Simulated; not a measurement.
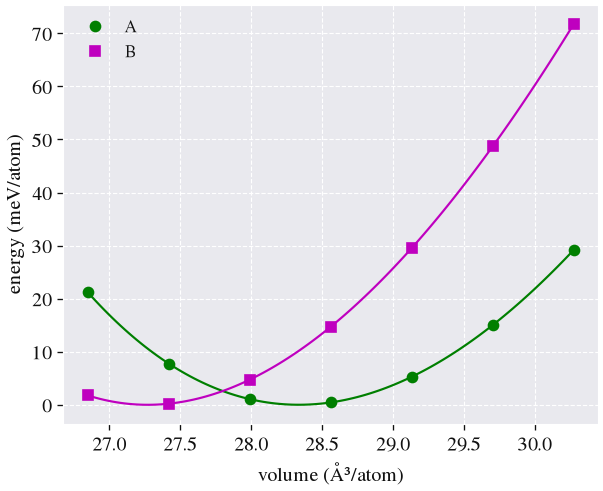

The figure compares two calculations of the energy against volume, each curve from its own zero. The first is for NbTe₂, space group P-3m1 (No. 164).

The cell holds 3 atoms.

Method: all-electron LAPW DFT, no spin polarisation; energies at scaled volumes of the given cell, shape and fractions fixed, counted from the fit's minimum, third-order Birch-Murnaghan fit. Level: r2SCAN.

```json
{"setting": "k mesh", "value": "8×8×4"}
{"setting": "occupations", "value": "Fermi–Dirac"}
{"setting": "smearing width", "value": "0.05 eV"}
{"setting": "potentials", "value": "all electron LAPW, scalar relativistic"}
{"setting": "program settings", "value": "basis error eV/atom 0.002"}
```

In the second, the level changes from r2SCAN to PBEsol.

**Which of A and B is the second calculation, and what did the change do?**

B. The equilibrium volume falls from 28.34 to 27.27 Å³/atom (−3.8 %) and the bulk modulus rises from 79.2 to 84.0 GPa (+6.1 %).

For both, limits of the calculation: the atomic fractions, and in a volume scan the shape, are frozen while scaling, which makes layered, chain and framework solids too stiff.

V0 and the bulk modulus come from third-order Birch–Murnaghan fits.

Wall time of the runs with 3 atoms in the input: PBEsol equation of state, 2 min; r2SCAN equation of state, 2.5 min. They ran on 2 threads of Intel Xeon at 2.7 GHz. Each time covers all that its run computed. The hosts were shared with other jobs. The program was a development build.
